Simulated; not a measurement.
**Geometry relaxation of CrGa15P16 (part 1 of 2)**

System: CrGa15P16 (defect cell, 32 atoms in the cell).
Method: DFT, PBE, plane waves, PAW, spin-polarised.

The structure derives from a Materials Project entry. Some settings of this run were made unusual or wrong on purpose.

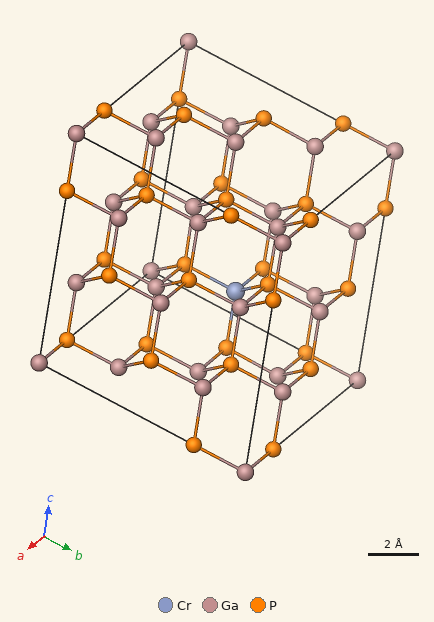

Fig. 1: The structure as given in the input (ball-and-stick view of the cell of the calculation, seen at an oblique angle).

**Outcome**

```csv
quantity,value
outcome,converged
electrons treated,289
free energy,−72226.2290 eV
Fermi energy,7.380 eV
gap on the k-point mesh,none (metallic)
net moment of the cell,3.00 μB
integrated absolute moment,3.65 μB
final volume,667.36 Å³
largest force (length of the vector) at the end,0.009 eV/Å
hardware,"4 threads of Arm Neoverse V1, 24 GiB of memory available, shared host"
wall time,75 s (CPU time 4.5 min)
peak memory,2.2 GiB
```

**Remarks**

The input was spoiled on purpose: a density cutoff below the usual four times the waves' (`basis.ecutrho_ratio`). The run converged; whether the setting changed the result can't be told without a sound run beside it. The program warns: the cutoff is below the recommended one.

**Input**
```yaml
crystal:
  lattice:
    - [5.5051169748, 5.5051169748, -5.5051169748]
    - [-5.5051169748, -5.5051169748, -5.5051169748]
    - [-5.5051169748, 5.5051169748, 5.5051169748]
  atoms:
    - { symbol: Cr, position: [0.25, 0.5, 0.25], spin: 1.0 }
    - { symbol: Ga, position: [0.4996343494, 0.2503080403, 0.25] }
    - { symbol: Ga, position: [0.75, 0.0, 0.25] }
    - { symbol: Ga, position: [0.75, 0.5, 0.75] }
    - { symbol: Ga, position: [0.0003080403, 0.5, 0.4996343494] }
    - { symbol: Ga, position: [0.25, 0.2503080403, 0.4996343494] }
    - { symbol: Ga, position: [0.4996919597, -0.0006736909, 0.4996919597] }
    - { symbol: Ga, position: [0.7493263091, 0.7496919597, 0.4996919597] }
    - { symbol: Ga, position: [1.0003080403, 0.7496343494, 0.25] }
    - { symbol: Ga, position: [0.4996343494, 0.5, 0.0003080403] }
    - { symbol: Ga, position: [0.7506736909, 0.2503656506, 0.0003656506] }
    - { symbol: Ga, position: [0.0003656506, 0.2503656506, 0.7506736909] }
    - { symbol: Ga, position: [0.25, 1.0, 0.75] }
    - { symbol: Ga, position: [0.4996919597, 0.7496919597, 0.7493263091] }
    - { symbol: Ga, position: [0.0003656506, 0.0006736909, 0.0003656506] }
    - { symbol: Ga, position: [0.25, 0.7496343494, 0.0003080403] }
    - { symbol: P, position: [0.25, 0.5, 0.0039573479] }
    - { symbol: P, position: [0.5001247017, 0.2501041195, 0.0001041195] }
    - { symbol: P, position: [0.7499794178, -2.05822e-05, -0.0001247017] }
    - { symbol: P, position: [0.7500205822, 0.5, 0.4998958805] }
    - { symbol: P, position: [0.0039573479, 0.5, 0.25] }
    - { symbol: P, position: [0.25, 0.2539573479, 0.25] }
    - { symbol: P, position: [0.4998958805, 2.05822e-05, 0.25] }
    - { symbol: P, position: [0.7500205822, 0.7498958805, 0.25] }
    - { symbol: P, position: [0.0001041195, 0.7501247017, 0.0001041195] }
    - { symbol: P, position: [0.4998958805, 0.5, 0.7500205822] }
    - { symbol: P, position: [0.7499794178, 0.2498752983, 0.7499794178] }
    - { symbol: P, position: [0.0001041195, 0.2501041195, 0.5001247017] }
    - { symbol: P, position: [0.25, 2.05822e-05, 0.4998958805] }
    - { symbol: P, position: [0.4960426521, 0.7460426521, 0.4960426521] }
    - { symbol: P, position: [-0.0001247017, -2.05822e-05, 0.7499794178] }
    - { symbol: P, position: [0.25, 0.7498958805, 0.7500205822] }
  host:
    lattice:
      - [0.0, 2.7525584874, 2.7525584874]
      - [2.7525584874, 0.0, 2.7525584874]
      - [2.7525584874, 2.7525584874, 0.0]
    atoms:
      - { symbol: Ga, position: [0.0, 0.0, 0.0] }
      - { symbol: P, position: [0.25, 0.25, 0.25] }
basis:
  ecutwfc: 420
  xc_grid: 2
  ecutrho_ratio: 2
kpoints:
  mp_grid: { grid: [2, 2, 2], shift: [0.5, 0.5, 0.5] }
hamiltonian:
  xc: pbe
scf:
  occupations: { method: gaussian, width: 0.01 }
  max_iter: 60
output:
  forces: true
  eigenvalues: true
magnetization:
  spin_polarized: true
relax:
  adjacent_minimum: "off"
  f_tol: 0.025
  max_steps: 45
```

Launched with:
```bash
dft run input.yaml --threads 4 --pin off --max-ram 6144MiB --backend cpu --events-out ev --progress --plain --runs-dir out
```

**The program's output**
```
Warning: basis.ecutrho_ratio = 2 (ecutrho = 840 eV) is below the records' recommended 1680 eV
settings of this run that can trade accuracy for cost: basis.ecutrho_ratio < 4. Do not mix this run's numbers with those of runs without the same settings; the input reference describes each key
The last accepted step is kept in [file] (removed where the run ends without a failure and the disk answers)
Engine: dft, aarch64-unknown-linux-gnu
Pseudopotentials: kind: paw
Pseudopotential: Cr, paw, valence charge 14, recommended cutoff 420 eV (normal), Cr.paw
Pseudopotential: Ga, paw, valence charge 13, recommended cutoff 420 eV (normal), Ga.paw
Pseudopotential: P, paw, valence charge 5, recommended cutoff 420 eV (normal), P.paw
Functional definition: PBE
  parameter kappa = 0.804
  parameter beta = 0.06672455060314922
  exchange = pbe_x(kappa = kappa, mu = beta*pi^2/3)
  correlation = pbe_c(beta = beta)
Crystal: 32 atoms, lattice volume = 667.359 Å³
Basis set: ecut = 420 eV, 13067 PW (Γ), exchange–correlation on 108×108×108 points (8 copies of the dense FFT grid, shifted against one another)
Bands: 177, of which v1, the nominal top of the filled ones, is band 145 counted from 1 (144 counted from 0)
Symmetry: 24 space group operations
Space group: I-43m (ITA 217), of the structure as read, at distance tolerance 8.7e-5 Å
Magnetic group: BNS 217.78 (UNI 1580), of the structure as read, at distance tolerance 8.7e-5 Å
k-points: 2 of 8 (time reversal used)
Non-local potential: Cr, projectors of the file, l = 0: 3, l = 1: 2, l = 2: 3, l = 3: 1
Non-local potential: Ga, projectors of the file, l = 0: 2, l = 1: 2, l = 2: 3, l = 3: 1
Non-local potential: P, projectors of the file, l = 0: 2, l = 1: 2, l = 2: 2
PAW form: soft (Blöchl's): semilocal exchange-correlation on the pseudo side does not see the compensation charge
PAW one-centre angular grid: Cr, 590 points (default); XC on 64 Gauss nodes
PAW one-centre angular grid: Ga, 590 points (default); XC on 64 Gauss nodes
PAW one-centre angular grid: P, 110 points (default); XC on 64 Gauss nodes
Initial density: superposition of atomic densities (chi_scale 0.1, normalization cell)
Starting moments: Σ|m| = 1 μB on 1 of 32 sites
Initial wavefunctions: pseudopotential atomic-orbital guess
Functional: x = pbe(κ = 0.804, μ = 0.2195149727645171), c = pbe(β = 0.06672455060314922)
SCF iter   1: F=—  HF=-72230.281364 eV  |F-HF|=—  |Δ(HF+E_count)|=         —  Δρ=2.84e-2 (↑2.84e-2 ↓2.80e-2)  dr2=2.44e1  dr2_m=3.36e-2  M=1.000 μB ∫|m|=1.186 μB  β_m=0.30  ethr=3.10e-3  ⟨swp⟩=7.5  Hψ=2822  notcnv=0  defer=8
Mixer restart at iter 1: flushing history
preconditioner: auto → Resta (q_TF=auto, 2.373 Å⁻¹)  ε∞=4.5  [insulator: Δε(μ)=0.120 eV  Ē_g=12.836 eV  σ=0.010 eV  W_gap=0.67  n_scr=140 (ndim 8)  ℏωp=24.1 eV  f_vac=0.015  D(μ)=38.61/eV (n_scr^D=380)  ε∞_Penn≈4.5]
spin=Collinear: Resta preconditioning applied to the charge; magnetization (m = ρ↑ − ρ↓) channel mixes plain (no charge-response kernel on spin).
SCF iter   2: F=—  HF=-72227.130707 eV  |F-HF|=—  |Δ(HF+E_count)|=    3.15e0  Δρ=1.69e-2 (↑1.69e-2 ↓1.63e-2)  dr2=7.07e0  dr2_m=4.42e-2  M=1.000 μB ∫|m|=1.208 μB  β_m=0.41  ethr=3.10e-3  ⟨swp⟩=4.0  Hψ=1448  notcnv=0  defer=107
SCF iter   3: F=—  HF=-72225.940026 eV  |F-HF|=—  |Δ(HF+E_count)|=    1.19e0  Δρ=9.06e-3 (↑8.84e-3 ↓9.06e-3)  dr2=1.86e0  dr2_m=1.34e-2  M=1.000 μB ∫|m|=1.262 μB  β_m=0.50  ethr=2.45e-3  ⟨swp⟩=2.8  Hψ=853  notcnv=0  defer=106
SCF iter   4: F=—  HF=-72225.720722 eV  |F-HF|=—  |Δ(HF+E_count)|=   2.19e-1  Δρ=2.78e-3 (↑2.78e-3 ↓2.12e-3)  dr2=1.66e-1  dr2_m=3.80e-3  M=1.000 μB ∫|m|=1.344 μB  β_m=0.60  ethr=6.43e-4  ⟨swp⟩=3.0  Hψ=953  notcnv=0  defer=106
SCF iter   5: F=—  HF=-72226.683230 eV  |F-HF|=—  |Δ(HF+E_count)|=         —  Δρ=2.02e-2 (↑2.02e-2 ↓1.93e-2)  dr2=1.11e-1  dr2_m=2.30e0  M=3.000 μB ∫|m|=3.320 μB  β_m=1.00  ethr=5.74e-5  ⟨swp⟩=3.5  Hψ=1367  notcnv=0  defer=106
Mixer restart at iter 5: flushing history
SCF iter   6: F=—  HF=-72226.217668 eV  |F-HF|=—  |Δ(HF+E_count)|=   4.66e-1  Δρ=2.58e-3 (↑8.33e-4 ↓2.58e-3)  dr2=7.86e-2  dr2_m=9.02e-3  M=3.000 μB ∫|m|=3.530 μB  β_m=0.60  ethr=1.73e-5  ⟨swp⟩=4.5  Hψ=1509  notcnv=0  defer=106
SCF iter   7: F=—  HF=-72226.237214 eV  |F-HF|=—  |Δ(HF+E_count)|=   1.95e-2  Δρ=2.94e-3 (↑2.94e-3 ↓8.70e-4)  dr2=3.16e-2  dr2_m=1.97e-2  M=3.000 μB ∫|m|=3.617 μB  β_m=0.55  ethr=1.73e-5  ⟨swp⟩=4.8  Hψ=1451  notcnv=0  defer=102
SCF iter   8: F=—  HF=-72226.226332 eV  |F-HF|=—  |Δ(HF+E_count)|=   1.09e-2  Δρ=9.31e-4 (↑4.09e-4 ↓9.31e-4)  dr2=5.17e-3  dr2_m=2.48e-3  M=3.000 μB ∫|m|=3.610 μB  β_m=0.66  ethr=1.09e-5  ⟨swp⟩=3.8  Hψ=1358  notcnv=0  defer=102
SCF iter   9: F=—  HF=-72226.229534 eV  |F-HF|=—  |Δ(HF+E_count)|=         —  Δρ=6.02e-4 (↑6.02e-4 ↓2.11e-4)  dr2=2.01e-3  dr2_m=6.98e-4  M=3.000 μB ∫|m|=3.655 μB  β_m=0.66  ethr=1.79e-6  ⟨swp⟩=3.5  Hψ=1385  notcnv=0  defer=102
Mixer restart at iter 9: flushing history
SCF iter  10: F=—  HF=-72226.229306 eV  |F-HF|=—  |Δ(HF+E_count)|=   2.28e-4  Δρ=3.38e-4 (↑3.38e-4 ↓2.10e-4)  dr2=2.06e-3  dr2_m=4.10e-5  M=3.000 μB ∫|m|=3.653 μB  β_m=0.53  ethr=6.97e-7  ⟨swp⟩=3.2  Hψ=1413  notcnv=0  defer=106
SCF iter  11: F=—  HF=-72226.228976 eV  |F-HF|=—  |Δ(HF+E_count)|=   3.30e-4  Δρ=1.04e-4 (↑1.04e-4 ↓7.56e-5)  dr2=5.77e-5  dr2_m=4.04e-5  M=3.000 μB ∫|m|=3.659 μB  β_m=0.73  ethr=6.97e-7  ⟨swp⟩=2.8  Hψ=1340  notcnv=0  defer=105
SCF iter  12: F=—  HF=-72226.229029 eV  |F-HF|=—  |Δ(HF+E_count)|=   5.33e-5  Δρ=4.53e-5 (↑3.63e-5 ↓4.53e-5)  dr2=2.23e-5  dr2_m=4.34e-6  M=3.000 μB ∫|m|=3.662 μB  β_m=0.71  ethr=2.00e-8  ⟨swp⟩=3.0  Hψ=1332  notcnv=0  defer=105
SCF iter  13: F=-72226.229042 eV  HF=-72226.229042 eV  |F-HF|=2.33e-8  |Δ(HF+E_count)|=   1.25e-5  Δρ=1.27e-5 (↑1.27e-5 ↓8.36e-6)  dr2=3.99e-6  dr2_m=6.03e-8  M=3.000 μB ∫|m|=3.664 μB  ethr=5.41e-9  ⟨swp⟩=12.8  Hψ=4152  notcnv=0
SCF 1 converged in 13 iterations: F = -72226.229042 eV  dr2 = 3.99e-6
  greatest PAW one-centre occupation: 1.000 electrons in one spin orbital (limit 2), on the Cr atom at site 0 (counted from 0), in its partial waves of l = 0
relax step   1: F+E_penalty+E_count = -72226.22904186 eV  Δ(F+E_penalty+E_count) = +0.000e0 eV  max|allowed force component| = 6.063e-3 eV/Å  Δτ_max = 0.0000 Å  (13 SCF iters, dr2 threshold 1.56e-5 eV, accepted)
Initial density: handed on by an earlier stage of this run
Starting moments: Σ|m| = 1 μB on 1 of 32 sites; this step starts from the density that it was given
Initial wavefunctions: those handed on with the density
iter 1 solved again at ethr=5.48e-10 eV; its pass at ethr=3.10e-3 eV (dr2=1.58e-6 eV) is discarded
SCF iter   1: F=—  HF=-72226.229042 eV  |F-HF|=—  |Δ(HF+E_count)|=         —  Δρ=7.17e-6 (↑7.17e-6 ↓6.32e-6)  dr2=1.59e-6  dr2_m=1.97e-8  M=3.000 μB ∫|m|=3.665 μB  β_m=0.65  ethr=5.48e-10  ⟨swp⟩=1.0  Hψ=1664  notcnv=0
preconditioner: auto → Resta (q_TF=auto, 2.373 Å⁻¹)  ε∞=4.3  [insulator: Δε(μ)=0.217 eV  Ē_g=13.334 eV  σ=0.010 eV  W_gap=0.83  n_scr=140 (ndim 8)  ℏωp=24.1 eV  f_vac=0.048  D(μ)=53.00/eV (n_scr^D=626)  ε∞_Penn≈4.3]
spin=Collinear: Resta preconditioning applied to the charge; magnetization (m = ρ↑ − ρ↓) channel mixes plain (no charge-response kernel on spin).
SCF iter   2: F=—  HF=-72226.229043 eV  |F-HF|=—  |Δ(HF+E_count)|=   1.80e-6  Δρ=3.99e-6 (↑3.99e-6 ↓3.84e-6)  dr2=6.29e-7  dr2_m=7.76e-9  M=3.000 μB ∫|m|=3.665 μB  β_m=0.65  ethr=5.48e-10  ⟨swp⟩=2.0  Hψ=1275  notcnv=0
SCF iter   3: F=—  HF=-72226.229044 eV  |F-HF|=—  |Δ(HF+E_count)|=   9.03e-7  Δρ=2.75e-6 (↑2.75e-6 ↓2.29e-6)  dr2=1.93e-7  dr2_m=1.76e-9  M=3.000 μB ∫|m|=3.665 μB  β_m=0.65  ethr=2.18e-10  ⟨swp⟩=2.0  Hψ=1280  notcnv=0
SCF iter   4: F=—  HF=-72226.229045 eV  |F-HF|=—  |Δ(HF+E_count)|=   3.04e-7  Δρ=3.55e-7 (↑3.55e-7 ↓2.80e-7)  dr2=2.17e-9  dr2_m=3.26e-10  M=3.000 μB ∫|m|=3.665 μB  β_m=0.81  ethr=6.69e-11  ⟨swp⟩=2.2  Hψ=1288  notcnv=0
SCF iter   5: F=-72226.229045 eV  HF=-72226.229045 eV  |F-HF|=5.41e-9  |Δ(HF+E_count)|=   1.78e-9  Δρ=6.12e-7 (↑6.12e-7 ↓2.40e-7)  dr2=5.58e-9  dr2_m=2.50e-10  M=3.000 μB ∫|m|=3.665 μB  ethr=1.00e-12  ⟨swp⟩=2.0  Hψ=2460  notcnv=0
SCF 2 converged in 5 iterations: F = -72226.229045 eV  dr2 = 5.58e-9
relax step   2: F+E_penalty+E_count = -72226.22904457 eV  Δ(F+E_penalty+E_count) = -2.706e-6 eV  max|allowed force component| = 6.098e-3 eV/Å  Δτ_max = 0.0000 Å  (5 SCF iters, accepted)
```

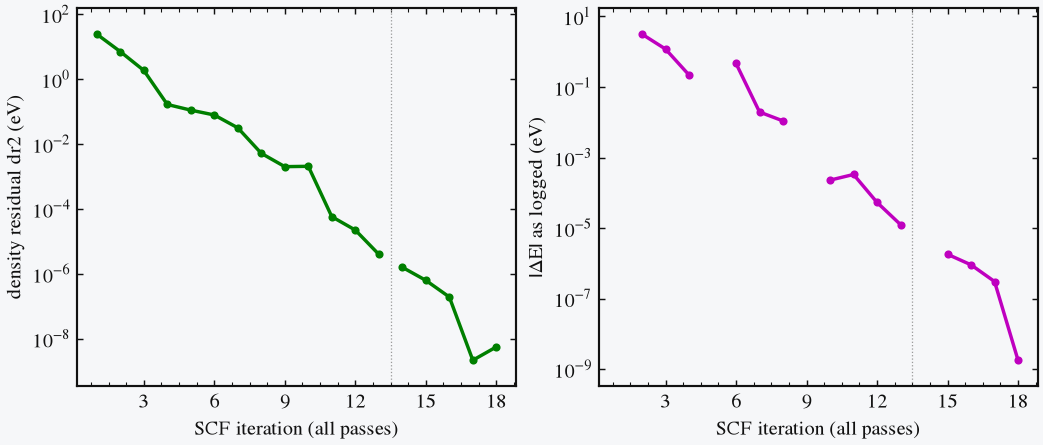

Fig. 2: Convergence of the self-consistent field: density residual dr2 and size of the energy change against the SCF iteration. The dotted lines part the SCF passes of the relaxation: geometry steps, rejected trials and re-solves on a re-selected basis. The passes take 13 and 5 iterations.

```
SCF converged after 5 iterations
Magnetization: 3.0000 μB (146.0000 up, 143.0000 down)
Absolute magnetization: 3.6539 μB (∫|ρ↑−ρ↓|, with the PAW one-centre terms)
Spin contamination: 0.2041 ħ² per cell (⟨S²⟩ above its minimum at these occupations)
Per-site moments (μB) at R_I (Å): [(2.5187469280747896, 0.9677463263019714), (0.006876075183956212, 0.9832802288197214), (0.0023547974547738692, 0.983748065431838), (0.0023547974547738393, 0.9837480654318381), (0.006876075183956408, 0.9832802288197212), (0.006876075183956286, 0.9832802288197212), (0.006876075183956181, 0.9832802288197212), (0.006876075183956087, 0.9832802288197212), (0.006876075183956256, 0.9832802288197214), (0.006876075183956262, 0.9832802288197209), (0.006876075183956162, 0.983280228819722), (0.006876075183956296, 0.9832802288197218), (0.002354797454774055, 0.9837480654318378), (0.006876075183956216, 0.9832802288197211), (0.006876075183956445, 0.9832802288197218), (0.006876075183956222, 0.9832802288197214), (-0.04800840695266622, 0.9677463263019719), (-0.00014721151671487584, 0.9832802288197212), (-0.00014721151671507506, 0.9832802288197218), (-0.00014721151671490888, 0.9832802288197212), (-0.04800840695266655, 0.9677463263019714), (-0.048008406952665436, 0.9677463263019717), (-0.00014721151671508008, 0.9832802288197212), (-0.00014721151671483965, 0.9832802288197209), (-0.0001472115167150733, 0.9832802288197214), (-0.00014721151671507316, 0.9832802288197212), (-0.00014721151671479003, 0.9832802288197218), (-0.0001472115167148547, 0.9832802288197212), (-0.00014721151671512052, 0.9832802288197212), (-0.048008406952666574, 0.9677463263019714), (-0.0001472115167149622, 0.9832802288197218), (-0.0001472115167148425, 0.9832802288197211)]
Free energy (F): -72226.229045 eV
Harris-Foulkes:  -72226.229045 eV  (|F-HF|=5.41e-9)
Internal energy: -72226.226394 eV  (E = F + TS)
E sigma→0 (E₀):  -72226.227720 eV
Entropy (-TS):   -0.002650 eV (-0.083 meV/atom)
Fermi energy:    7.380235 eV
--- Per-component energies (eV) ---
  E_band       = -1251.744509
  E_kinetic    = 3190.146852
  E_local      = -35424.490646  (includes V_loc(G=0)·N_el)
  E_nonlocal   = 6998.587585
  E_hartree    = 16267.872317
  E_xc         = -2153.215772
  E_vxc        = -2011.365537  (∫ρ·V_xc dr)
  E_paw        = -40144.534623  (= ΣΔE_a)
  E_vpaw       = -6539.586212  (= ΣTr[D̂ρ^β])
  E_aug_tail   = -0.779548  (compensation charges beyond the density's cutoff)
  E_ewald      = -20959.812560
  E_smearing   = -0.002650  (= −TS)
  E_closure    = -0.000000  (closes the sum)
  Σ components = -72226.229045   (vs F -72226.229045, Δ=0.00e0)
--- Forces (eV/Å), atoms counted from 1 ---
  atom   1  Cr    -0.00000000     0.00000000    -0.00000000
  atom   2  Ga     0.00609765     0.00609765    -0.00352364
  atom   3  Ga     0.00000000    -0.00000000     0.00000000
  atom   4  Ga    -0.00000000    -0.00000000     0.00000000
  atom   5  Ga    -0.00609765     0.00352364     0.00609765
  atom   6  Ga    -0.00352364     0.00609765     0.00609765
  atom   7  Ga    -0.00609765    -0.00352364    -0.00609765
  atom   8  Ga     0.00352364     0.00609765    -0.00609765
  atom   9  Ga    -0.00609765    -0.00609765    -0.00352364
  atom  10  Ga     0.00609765     0.00352364    -0.00609765
  atom  11  Ga     0.00352364    -0.00609765     0.00609765
  atom  12  Ga     0.00609765    -0.00609765     0.00352364
  atom  13  Ga     0.00000000    -0.00000000    -0.00000000
  atom  14  Ga    -0.00609765     0.00609765     0.00352364
  atom  15  Ga     0.00609765    -0.00352364     0.00609765
  atom  16  Ga    -0.00352364    -0.00609765    -0.00609765
  atom  17  P      0.00085937    -0.00085937    -0.00085937
  atom  18  P     -0.00467530    -0.00088293     0.00088293
  atom  19  P     -0.00088293     0.00088293    -0.00467530
  atom  20  P     -0.00088293    -0.00467530     0.00088293
  atom  21  P     -0.00085937    -0.00085937     0.00085937
  atom  22  P      0.00085937     0.00085937     0.00085937
  atom  23  P      0.00088293     0.00088293     0.00467530
  atom  24  P     -0.00088293    -0.00088293     0.00467530
  atom  25  P      0.00088293     0.00467530     0.00088293
  atom  26  P      0.00088293    -0.00467530    -0.00088293
  atom  27  P     -0.00088293     0.00467530    -0.00088293
  atom  28  P      0.00088293    -0.00088293    -0.00467530
  atom  29  P      0.00467530     0.00088293     0.00088293
  atom  30  P     -0.00085937     0.00085937    -0.00085937
  atom  31  P     -0.00467530     0.00088293    -0.00088293
  atom  32  P      0.00467530    -0.00088293    -0.00088293
  max |Σ_I F_I| component: 1.24e-17 eV/Å
--- Band table (eV) ---
```
